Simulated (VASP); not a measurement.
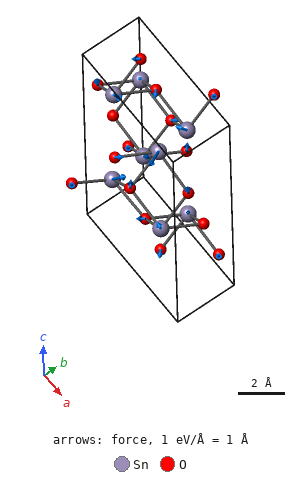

Starting geometry of a defect cell of composition Sn$_{8}$O$_{7}$ with the computed forces as blue arrows. Style: ball-and-stick. Shown: the cell of the calculation, slightly off an axis.

The run lets the atoms move in a fixed cell.

Level of theory: VASP, Kohn-Sham DFT of a periodic cell, PBE, VASP PAW PBE potentials, recommended.

Input file:
```
PREC     = Normal         # precision mode
ENCUT    = 450            # plane-wave cutoff, eV
EDIFF    = 1E-6           # SCF threshold, eV
ISMEAR   = 0              # smearing method
SIGMA    = 0.02           # smearing width, eV
LREAL    = Auto         
LASPH    = T              # aspherical terms in the spheres
NELM     = 150            # most SCF steps
ALGO     = Normal         # electronic algorithm
ISIF     = 2              # what is computed and relaxed
LWAVE    = F              # write WAVECAR
LCHARG   = F              # write CHGCAR
ISPIN    = 2              # spin polarisation
MAGMOM   = 0.25 0 0 0.25 0 0.25 0 0.25 0 0 0 0 0 0 0 # initial moments
LORBIT   = 11             # projections on sites
GGA      = PE             # functional
IBRION   = 2              # ionic algorithm
NSW      = 70             # ionic steps
EDIFFG   = -0.025         # ionic threshold
AMIX     = 0.2          
BMIX     = 1E-4         
AMIX_MAG = 0.8          
BMIX_MAG = 1E-4         
ICORELEVEL= 1            
NELECT   = 153.0        
ISYM     = 0            
KPAR     = 4
```

Command:
```bash
cat potpaw_PBE.64/Sn_d/POTCAR potpaw_PBE.64/O/POTCAR > POTCAR
mpirun -np 4 vasp_std > vasp.out
```

What follows when this structure is relaxed?

Answer. It isn't relaxed: the largest force vector, on a Sn atom, is 1.05 eV/Å. The final displacements follow the starting forces only in part (cosine between the two patterns 0.76). Over 21 geometry steps the energy falls by 0.450 eV per cell of the calculation. Largest force component: 1 eV/Å at the start, 0.016 eV/Å at the end. The atom that moves furthest is a Sn atom (0.20 Å roughly along [2 1 3]). By element the largest moves are Sn 0.20 Å, O 0.17 Å. The cell doesn't change. Near-neighbour distances that change, for instance: O–Sn 2.362 → 2.183 Å, O–Sn 2.304 → 2.222 Å, O–Sn 2.266 → 2.185 Å, O–Sn 2.256 → 2.328 Å. Bond angles that change, for instance: Sn–O–Sn 102.8° → 114.8°, Sn–O–Sn 101.6° → 113.2°, Sn–O–Sn 102.5° → 114.1°. It ran on 4 threads of Intel(R) Xeon(R) 6975P-C (Granite Rapids) (shared host).

Limits of the set-up: the periodic images lie only 7.4 Å apart, so the values are limited by the cell's size.

Cost: the PBE relaxation behind this (15 atoms in its input) took 34 min (wall time) on 4 MPI ranks of Intel Xeon 6975P-C (Granite Rapids). The machine was shared with other jobs.
